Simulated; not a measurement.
The compound is BaNaH₃Pd (space group P6_3/mmc, No. 194), taken as the end point of a relaxation at fixed volume with DFT r2SCAN, scalar-relativistic, plane waves, PAW.

```
Na Ba H Pd
1.0
     6.12781    0.00000    0.00000
    -3.06390    5.30684    0.00000
     0.00000    0.00000    6.11221
Na Ba H Pd
2 2 6 2
Cartesian
  0.0000 0.0000 0.0000
  0.0000 0.0000 3.0561
  3.0639 1.7689 1.5281
  0.0000 3.5379 4.5842
  0.0000 1.8057 1.5281
  4.5640 0.9028 4.5842
  1.5001 4.4040 1.5281
  3.0639 3.5011 4.5842
  -1.5001 4.4040 1.5281
  1.5638 0.9028 4.5842
  0.0000 3.5379 1.5281
  3.0639 1.7689 4.5842
```

Describe how the polyhedra about Na are linked (bonds: H–Na below 2.7 Å).

Na: NaH6 octahedron, sharing faces with two neighbours.

They form chains of face-sharing octahedra along [001]. Their corner atoms also have Ba and Pd as close neighbours (those links are not drawn).

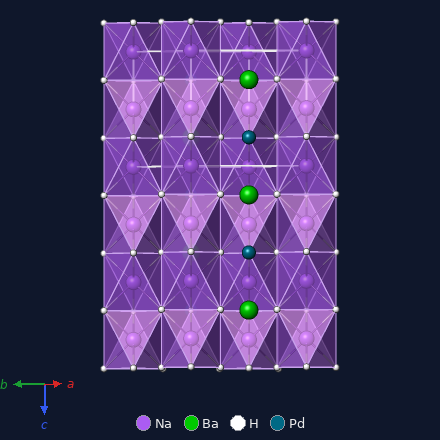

Polyhedra are drawn about Na (bonds: H–Na below 2.7 Å); other atoms are plain spheres.

Run time: the r2SCAN fixed-volume relaxation behind this (12 atoms in its input) took 1.9 min of wall time on 2 threads (processor not recorded). Command: `dft run input.yaml --threads 2 --pin off --max-ram 5120MiB --backend cpu --events-out ev --progress --plain --runs-dir out`. The program was a development build.
